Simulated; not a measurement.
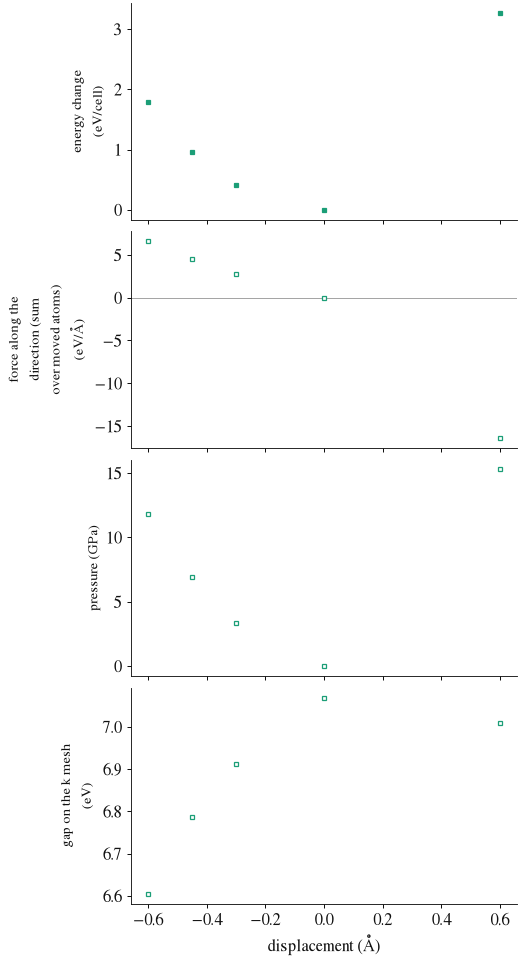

Plotted: energy change, force along the direction (sum over moved atoms), pressure and gap on the k mesh against displacement for CaF₂, space group Pmc2_1 (No. 26).

The given structure:
```
CELL_PARAMETERS angstrom
3.47266 0.00000 0.00000
0.00000 4.12569 0.00000
0.00000 0.00000 5.89498
ATOMIC_POSITIONS crystal
Ca 0.00000 0.14445 0.70230
Ca 0.00000 0.85555 0.20230
F 0.50000 0.08983 0.97976
F 0.00000 0.63293 0.85095
F 0.00000 0.36707 0.35095
F 0.50000 0.91017 0.47976
```

Method: one atom of a crystal moved along a line, all else fixed, by plane-wave density functional theory with PAW datasets, free energies less that of the undisturbed cell, pressure positive in compression; scalar-relativistic. Level: r2SCAN, no spin polarisation.

```csv
setting,value
wave cutoff,500 eV
k mesh,8×6×4
occupations,Gaussian
smearing width,0.05 eV
k shift,"(0, 0, 0) (mesh steps)"
start,relaxed
moved atom,4
direction,"(0, -0.9171, -0.3988) (Cartesian unit vector)"
```

The points at displacement 0.15 Å and 0.45 Å are left out of the plot. What values does the calculation give there?

```csv
displacement (Å),energy change (eV/cell),force along the direction (sum over moved atoms) (eV/Å),pressure (GPa),gap on the k mesh (eV)
0.15,0.12,-1.6,0.5,7.116
0.45,1.45,-8.5,7.4,7.093
```

Timing: 7 of the runs behind this (r2SCAN single point; inputs of 6 atoms) took 24 to 27 s of wall time each (median 25 s), on one thread of Intel Xeon Platinum 8488C (Sapphire Rapids). Launch command: `dft run input.yaml --threads 1 --pin off --max-ram 2560MiB --backend cpu --events-out ev --progress --plain --runs-dir out`. The hosts were shared, and the program was a development build.
